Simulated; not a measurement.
Run report: BaBiO$_{3}$, field-gradient calculation

BaBiO$_{3}$ (C2/m, 10 atoms in the cell), computed with DFT, LDA, plane-wave PAW, default files, scalar-relativistic, frozen cores, no spin polarisation.

It belongs to a series of runs on one base structure; here: functional LDA at the relaxed positions. Figures and captions count atoms from 1; the log counts them from 0 in places.

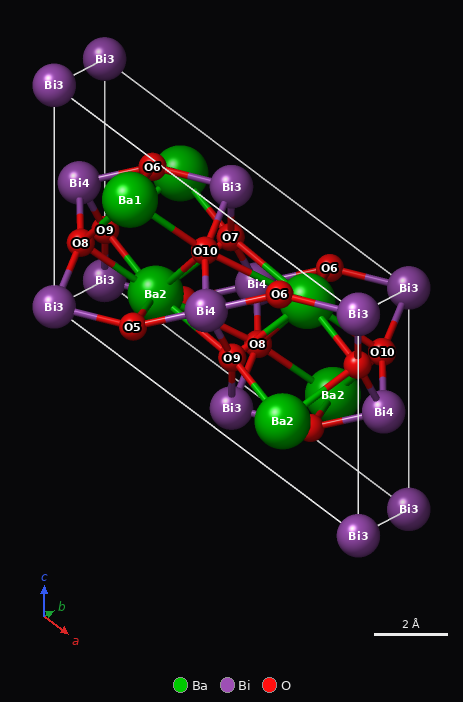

Figure 1. The input geometry (ball-and-stick view of the cell 2 times as large as that of the calculation, set on its symmetry axes, seen slightly off an axis; atoms are numbered from 1 in the order of the input).

Input file:
```yaml
crystal:
  lattice:
    - [5.3102800018, -3.0661, 0.0]
    - [5.3102800018, 3.0661, 0.0]
    - [-3.5818286711, 0.0, 5.0423552903]
  atoms:
    - { symbol: Ba, position: [0.2492828404, 0.2492828404, 0.7410585862] }
    - { symbol: Ba, position: [0.7507171596, 0.7507171596, 0.2589414138] }
    - { symbol: Bi, position: [0.0, 0.0, 0.0] }
    - { symbol: Bi, position: [0.5, 0.5, 0.5] }
    - { symbol: O, position: [0.2592983762, 0.2592983762, 0.1785546845] }
    - { symbol: O, position: [0.7407016238, 0.7407016238, 0.8214453155] }
    - { symbol: O, position: [0.6986605914, 0.2114276192, 0.6948817459] }
    - { symbol: O, position: [0.7885723808, 0.3013394086, 0.3051182541] }
    - { symbol: O, position: [0.3013394086, 0.7885723808, 0.3051182541] }
    - { symbol: O, position: [0.2114276192, 0.6986605914, 0.6948817459] }
kpoints:
  mp_grid: { grid: [9, 9, 9] }
scf:
  occupations: { method: fermi_dirac, width: 0.05 }
hamiltonian:
  xc: lda
  pseudopotentials: { kind: paw, frozen_core: stored }
output:
  forces: true
  stress: true
  populations: true
  efg: { quadrupole_moments_barn: { Ba: 0.236, Bi: -0.516, O: -0.02558 } }
```

Machine: 4 threads of AMD EPYC (Zen 3), 189 GiB of memory available, shared host.

Command:
```bash
dft run input.yaml --threads 4 --pin off --max-ram 8192MiB --backend cpu --events-out ev --progress --plain --runs-dir out
```

What the program printed:
```
Warning: [file] the record states the generating functional pbe (its physics header spells it `PBE`), which answers neither for hamiltonian.xc's functional nor for the lda family's, and the run keeps its frozen core as the file was made (hamiltonian.pseudopotentials.frozen_core says where one is remade) — results may be inconsistent (PPs are generated against a specific XC)
Warning: [file] the record states the generating functional pbe (its physics header spells it `PBE`), which answers neither for hamiltonian.xc's functional nor for the lda family's, and the run keeps its frozen core as the file was made (hamiltonian.pseudopotentials.frozen_core says where one is remade) — results may be inconsistent (PPs are generated against a specific XC)
Warning: [file] the record states the generating functional pbe (its physics header spells it `PBE`), which answers neither for hamiltonian.xc's functional nor for the lda family's, and the run keeps its frozen core as the file was made (hamiltonian.pseudopotentials.frozen_core says where one is remade) — results may be inconsistent (PPs are generated against a specific XC)
Ba, Bi: output.efg is read without spin–orbit coupling, which moves field gradients at and beside such atoms by some per cent and up to a factor of two; PAW files take it under magnetization.noncollinear and magnetization.spin_orbit
Engine: dft, x86_64-unknown-linux-gnu
Pseudopotentials: kind: paw
Pseudopotential: Ba, paw, valence charge 10, recommended cutoff 420 eV (normal), Ba.paw
Pseudopotential: Bi, paw, valence charge 15, recommended cutoff 420 eV (normal), Bi.paw
Pseudopotential: O, paw, valence charge 6, recommended cutoff 420 eV (normal), O.paw
Functional definition: SPW92
  exchange = slater_x
  correlation = pw_c
Crystal: 10 atoms, lattice volume = 164.198 Å³
Basis set: ecut = 420 eV, 3187 PW (Γ)
Bands: 53, of which v1, the nominal top of the filled ones, is band 43 counted from 1 (42 counted from 0)
Symmetry: 4 space group operations
Space group: C2/m (ITA 12), of the structure as read, at distance tolerance 5.5e-5 Å
k-points: 205 of 729
Non-local potential: Ba, projectors of the file, l = 0: 3, l = 1: 2, l = 2: 2, l = 3: 2
Non-local potential: Bi, projectors of the file, l = 0: 2, l = 1: 2, l = 2: 2, l = 3: 2
Non-local potential: O, projectors of the file, l = 0: 2, l = 1: 2, l = 2: 1
PAW form: soft (Blöchl's): semilocal exchange-correlation on the pseudo side does not see the compensation charge
PAW frozen core: Ba, as the file was generated: the input asks for it (`frozen_core: stored`)
PAW frozen core: Bi, as the file was generated: the input asks for it (`frozen_core: stored`)
PAW frozen core: O, as the file was generated: the input asks for it (`frozen_core: stored`)
PAW one-centre angular grid: Ba, 194 points (default); XC on 64 Gauss nodes
PAW one-centre angular grid: Bi, 590 points (default); XC on 64 Gauss nodes
PAW one-centre angular grid: O, 110 points (default); XC on 64 Gauss nodes
Initial density: superposition of atomic densities (neutral atoms: chi_scale 0, normalization atom), corrected by the library's trained network
Initial wavefunctions: pseudopotential atomic-orbital guess
Functional: x = slater, c = lda
SCF iter   1: F=—  HF=-39066.390150 eV  |F-HF|=—  |Δ(HF+E_count)|=         —  Δρ=1.60e-2  dr2=3.85e-1  ethr=1.77e-3  ⟨swp⟩=7.8  Hψ=51587  notcnv=0  defer=253
preconditioner: auto → Kerker (q_TF=auto, 2.450 Å⁻¹)  [metal: Δε(μ)=0.095 eV  Ē_g=16.741 eV  σ=0.050 eV  W_gap=0.37  n_scr=50 (ndim 8)  ℏωp=26.9 eV  f_vac=0.002  D(μ)=0.39/eV (n_scr^D=0)]
SCF iter   2: F=—  HF=-39066.302097 eV  |F-HF|=—  |Δ(HF+E_count)|=   8.81e-2  Δρ=5.32e-3  dr2=5.27e-2  ethr=4.47e-4  ⟨swp⟩=2.1  Hψ=16014  notcnv=0  defer=832
preconditioner: auto → Resta (q_TF=auto, 2.450 Å⁻¹)  ε∞=3.6  [insulator: Δε(μ)=0.130 eV  Ē_g=16.775 eV  σ=0.050 eV  W_gap=0.50  n_scr=50 (ndim 8)  ℏωp=26.9 eV  f_vac=0.002  D(μ)=0.31/eV (n_scr^D=0)  ε∞_Penn≈3.6]
SCF iter   3: F=—  HF=-39066.290171 eV  |F-HF|=—  |Δ(HF+E_count)|=   1.19e-2  Δρ=1.30e-3  dr2=1.64e-3  ethr=6.13e-5  ⟨swp⟩=2.0  Hψ=14673  notcnv=0  defer=834
SCF iter   4: F=—  HF=-39066.289879 eV  |F-HF|=—  |Δ(HF+E_count)|=   2.92e-4  Δρ=2.61e-4  dr2=1.33e-4  ethr=1.91e-6  ⟨swp⟩=2.7  Hψ=16336  notcnv=0  defer=834
SCF iter   5: F=—  HF=-39066.289854 eV  |F-HF|=—  |Δ(HF+E_count)|=   2.48e-5  Δρ=8.47e-5  dr2=9.11e-6  ethr=1.54e-7  ⟨swp⟩=2.0  Hψ=16293  notcnv=0  defer=834
SCF iter   6: F=—  HF=-39066.289921 eV  |F-HF|=—  |Δ(HF+E_count)|=   6.69e-5  Δρ=1.53e-5  dr2=3.44e-7  ethr=1.06e-8  ⟨swp⟩=2.0  Hψ=14284  notcnv=0  defer=834
SCF iter   7: F=-39066.289921 eV  HF=-39066.289921 eV  |F-HF|=4.84e-9  |Δ(HF+E_count)|=   7.10e-8  Δρ=2.67e-6  dr2=9.60e-9  ethr=1.16e-10  ⟨swp⟩=13.7  Hψ=64227  notcnv=0
SCF 1 converged in 7 iterations: F = -39066.289921 eV  dr2 = 9.60e-9
  greatest PAW one-centre occupation: 0.995 electrons in one spin orbital (limit 2), on the Bi atom at site 3 (counted from 0), in its partial waves of l = 2
```

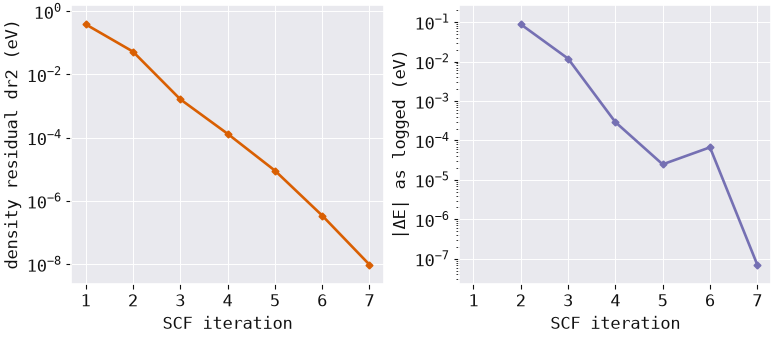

Figure 2. Convergence of the self-consistent field: density residual dr2 and size of the energy change against the SCF iteration. The residual falls at every step.

```
SCF converged after 7 iterations
Free energy (F): -39066.289921 eV
Harris-Foulkes:  -39066.289921 eV  (|F-HF|=4.84e-9)
Internal energy: -39066.287120 eV  (E = F + TS)
E sigma→0 (E₀):  -39066.288521 eV
Entropy (-TS):   -0.002800 eV (-0.280 meV/atom)
Fermi energy:    9.908161 eV
--- Per-component energies (eV) ---
  E_band       = -179.036493
  E_kinetic    = 1984.082423
  E_local      = -5529.663285  (includes V_loc(G=0)·N_el)
  E_nonlocal   = 1537.446418
  E_hartree    = 1917.440255
  E_xc         = -1070.279700
  E_vxc        = -1121.382199  (∫ρ·V_xc dr)
  E_paw        = -31709.230904  (= ΣΔE_a)
  E_vpaw       = -884.416109  (= ΣTr[D̂ρ^β])
  E_aug_tail   = 0.013456  (compensation charges beyond the density's cutoff)
  E_ewald      = -6196.095784
  E_smearing   = -0.002800  (= −TS)
  E_closure    = -0.000000  (closes the sum)
  Σ components = -39066.289921   (vs F -39066.289921, Δ=0.00e0)
--- Forces (eV/Å), atoms counted from 1 ---
  atom   1  Ba     0.02276533    -0.00000000    -0.05174276
  atom   2  Ba    -0.02276533     0.00000000     0.05174276
  atom   3  Bi    -0.00000000     0.00000000    -0.00000000
  atom   4  Bi     0.00000000     0.00000000    -0.00000000
  atom   5  O      0.02394659     0.00000000     0.07608253
  atom   6  O     -0.02394659     0.00000000    -0.07608253
  atom   7  O      0.03542329     0.04565148    -0.03634904
  atom   8  O     -0.03542329     0.04565148     0.03634904
  atom   9  O     -0.03542329    -0.04565148     0.03634904
  atom  10  O      0.03542329    -0.04565148    -0.03634904
  max |Σ_I F_I| component: 1.39e-17 eV/Å
--- Stress (GPa, compression-positive) ---
       -3.947722       0.000000      -0.006017
        0.000000      -3.738615      -0.000000
       -0.006017      -0.000000      -3.630614
  P = ⅓ Tr σ = -3.7723 GPa (-37.723 kbar)
--- PAW observables at the nuclei: V_zz in 10²¹ V/m², potentials from the cell's mean, atoms counted from 1 ---
  atom   1  Ba V_zz =    -7.338913   η = 0.5988   by run symmetry: allowed   C_q = -41.8792 MHz
            electrostatic potential = -9627.458128 V   contact ρ = none
  atom   2  Ba V_zz =    -7.338913   η = 0.5988   by run symmetry: allowed   C_q = -41.8792 MHz
            electrostatic potential = -9627.458128 V   contact ρ = none
  atom   3  Bi V_zz =    -1.665490   η = 0.0385   by run symmetry: allowed   C_q = +20.7800 MHz
            electrostatic potential = -17831.103987 V   contact ρ = none
  atom   4  Bi V_zz =    -1.384849   η = 0.4219   by run symmetry: allowed   C_q = +17.2785 MHz
            electrostatic potential = -17830.906111 V   contact ρ = none
  atom   5  O  V_zz =   +10.930198   η = 0.0545   by run symmetry: allowed   C_q = -6.7606 MHz
            electrostatic potential = -627.408957 V   contact ρ = none
  atom   6  O  V_zz =   +10.930198   η = 0.0545   by run symmetry: allowed   C_q = -6.7606 MHz
            electrostatic potential = -627.408957 V   contact ρ = none
  atom   7  O  V_zz =   +10.855267   η = 0.0209   by run symmetry: allowed   C_q = -6.7142 MHz
            electrostatic potential = -627.341133 V   contact ρ = none
  atom   8  O  V_zz =   +10.855267   η = 0.0209   by run symmetry: allowed   C_q = -6.7142 MHz
            electrostatic potential = -627.341133 V   contact ρ = none
  atom   9  O  V_zz =   +10.855267   η = 0.0209   by run symmetry: allowed   C_q = -6.7142 MHz
            electrostatic potential = -627.341133 V   contact ρ = none
  atom  10  O  V_zz =   +10.855267   η = 0.0209   by run symmetry: allowed   C_q = -6.7142 MHz
            electrostatic potential = -627.341133 V   contact ρ = none
--- Band table (eV; the first three rows and the last of 205) ---
  k-point 0: bands = ["-16.2496", "-16.1450", "-13.0116", "-12.9929", "-12.5760", "-12.5741", "-12.5643", "-12.5398", "-12.5262", "-12.4166", "-12.4158", "-12.4014", "-8.5956", "-7.3667", "-7.2496", "-7.2109", "-6.2023", "-6.1731", "-2.1281", "-1.7785", "-1.5741", "-1.4596", "-1.4378", "-1.4206", "-1.3470", "3.0813", "4.0943", "4.2790", "4.3041", "7.2286", "7.2459", "7.2718", "7.4143", "7.5382", "7.7207", "7.7376", "7.8220", "8.0018", "8.0478", "8.1025", "8.1610", "8.3153", "8.5229", "12.3139", "12.5960", "12.7174", "12.7231", "13.5690", "14.4942", "14.8709", "15.7054", "16.0235", "16.0763"]
  k-point 1: bands = ["-16.2459", "-16.1478", "-13.0078", "-12.9887", "-12.5759", "-12.5740", "-12.5642", "-12.5451", "-12.5312", "-12.4167", "-12.4157", "-12.4016", "-8.5844", "-7.4049", "-7.2232", "-7.2089", "-6.2218", "-6.2082", "-2.0421", "-1.7584", "-1.5725", "-1.4435", "-1.4184", "-1.3730", "-1.3259", "2.5457", "4.2829", "4.3747", "4.6601", "7.0444", "7.2039", "7.2304", "7.3220", "7.4461", "7.6741", "7.7392", "7.7975", "7.9171", "8.0242", "8.0984", "8.1956", "8.2946", "8.5824", "12.0691", "12.4978", "12.7790", "13.3002", "13.6703", "14.5940", "14.9730", "15.7281", "16.0700", "16.0875"]
  k-point 2: bands = ["-16.2355", "-16.1556", "-12.9978", "-12.9777", "-12.5756", "-12.5742", "-12.5642", "-12.5586", "-12.5438", "-12.4170", "-12.4154", "-12.4018", "-8.5481", "-7.5499", "-7.1518", "-7.1472", "-6.3062", "-6.2786", "-1.8261", "-1.7079", "-1.5597", "-1.3826", "-1.3784", "-1.2840", "-1.2266", "1.7118", "4.4897", "4.5809", "5.3539", "6.6837", "6.8746", "7.0211", "7.2131", "7.3314", "7.5859", "7.6272", "7.7866", "7.8301", "8.0300", "8.0981", "8.2069", "8.2431", "8.6603", "11.3368", "12.9941", "13.2342", "13.8925", "13.9412", "14.8407", "15.2046", "15.8173", "16.0973", "16.1745"]
  k-point 204: bands = ["-16.1997", "-16.1854", "-12.9769", "-12.9593", "-12.5891", "-12.5736", "-12.5733", "-12.5702", "-12.5595", "-12.4170", "-12.4159", "-12.4016", "-8.3749", "-7.9147", "-7.0791", "-6.8856", "-6.5356", "-6.4742", "-1.6116", "-1.5026", "-1.3640", "-1.2988", "-1.2505", "-1.2036", "-0.3247", "0.0408", "4.9644", "5.2734", "5.7295", "5.8575", "6.2392", "6.3821", "7.2020", "7.2829", "7.3551", "7.3606", "7.8119", "7.8837", "7.9287", "8.0360", "8.1645", "8.2954", "9.0578", "10.0296", "14.0356", "14.4286", "14.7038", "15.2046", "15.3266", "15.6250", "15.7963", "16.0702", "16.2288"]
--- Löwdin populations: 10 sites ---
  site symbol       q [e]
     0     Ba      8.2259
     1     Ba      8.2259
     2     Bi     13.6168
     3     Bi     13.2880
     4      O      6.9539
     5      O      6.9539
     6      O      6.9550
     7      O      6.9550
     8      O      6.9550
     9      O      6.9550
  spilling = 0.010647 (of n_electrons = 86.000000)
```

Key numbers:

| quantity | value |
| --- | --- |
| outcome | converged |
| space group (tolerance 0.01 Å) | C2/m (12) |
| electrons treated | 86 |
| free energy | −39066.2899 eV |
| Fermi energy | 9.908 eV |
| pressure | −3.77 GPa |
| field gradient V_zz (10²¹ V/m²) | Ba −7.34, Ba −7.34, Bi −1.67, Bi −1.38, O 10.93, O 10.93, O 10.86, O 10.86 (the first 8 of 10 sites) |
| largest force (length of the vector), held atoms and coordinates included | 0.080 eV/Å |
| wall time | 72 s (CPU time 4.5 min) |
| peak memory | 1.4 GiB |

Notes:

Warnings of the run: the field gradients leave out spin–orbit coupling; the PAW datasets were made with another functional. Spin–orbit coupling is left out, which matters for Bi.
